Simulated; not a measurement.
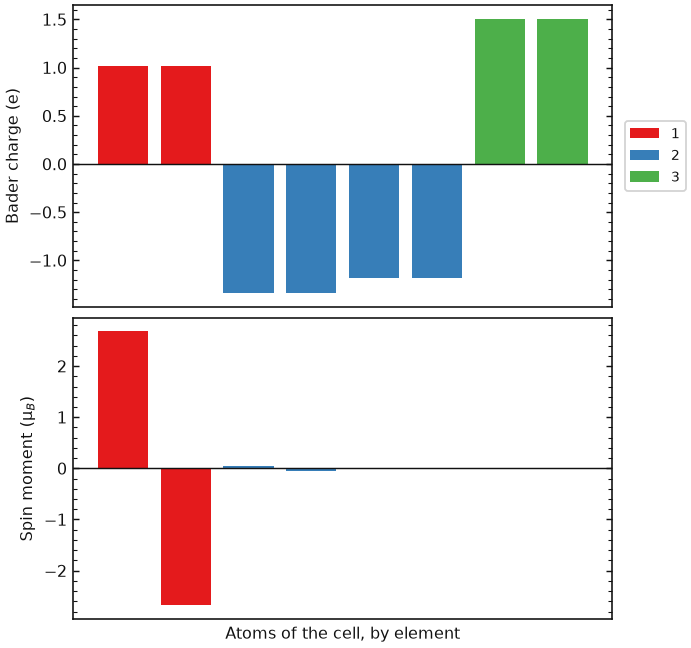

Bader charges of the atoms (positive: electrons lost), with their spin moments below.

Calculation on BaCoS$_{2}$, space group Cmme, 8 atoms in the cell, a database entry, rescaled; a = 4.58 Å, b = 4.58 Å, c = 8.96 Å, α = 90.00°, β = 90.00°, γ = 90.45°.

Level of theory: DFT with r2SCAN, PAW plane waves, Ueff = 4.03 eV on Co d, spin-polarised, 5×5×3 k mesh, 500 eV cutoff.

**Which number is which element?**

1 is Co; 2 is S; 3 is Ba. The Bader charges are Ba +1.50 e, Co +1.02 e and S from −1.34 to −1.18 e.

Run time: the run behind this (8 atoms in its input) took 4.9 min of wall time on one thread (processor not recorded). The program was a development build.
